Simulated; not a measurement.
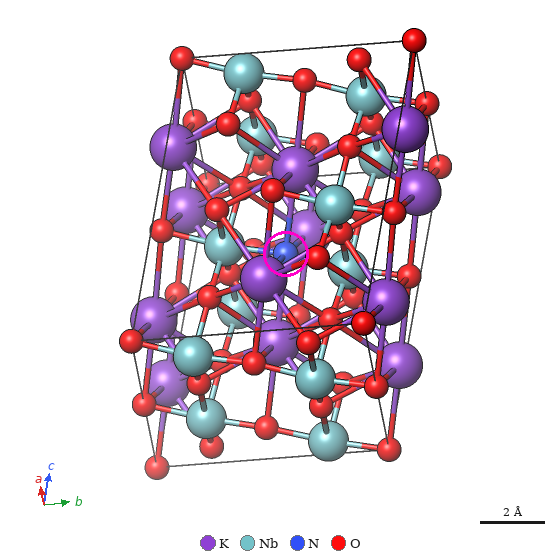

We look at a ball-and-stick model of the crystal from a general direction. Thin lines show the supercell, with boundary atoms drawn in all their periodic places. The host is KNbO$_{3}$, in a cell of 40 sites, and the cell is neutral. A ring marks the defect's site.

Question: Spot the defect.

Answer: Nitrogen on an oxygen site (a substitutional impurity). It is bonded to four K and two Nb in a distorted octahedral arrangement (about 2.8 to 3.0 Å to K, 2.0 Å to Nb).

Computational set-up: DFT PBE, scalar-relativistic, plane waves, PAW, wavefunction cutoff 420 eV, k-grid 2×2×2, Gaussian smearing of 0.01 eV, collinear spins.

Question: Does the calculation give a net moment?

Answer: Yes, a net moment of 1.0 μB per cell in this solution.

The atoms were relaxed in the host's cell with DFT PBE, scalar-relativistic, plane waves, PAW.

The PBE relaxation behind this (40 atoms in its input) took 2.7 min of wall time on 4 threads of Intel Xeon Platinum 8488C (Sapphire Rapids), with a peak memory of 2.7 GiB. The machine was shared with other jobs. The program was a development build.
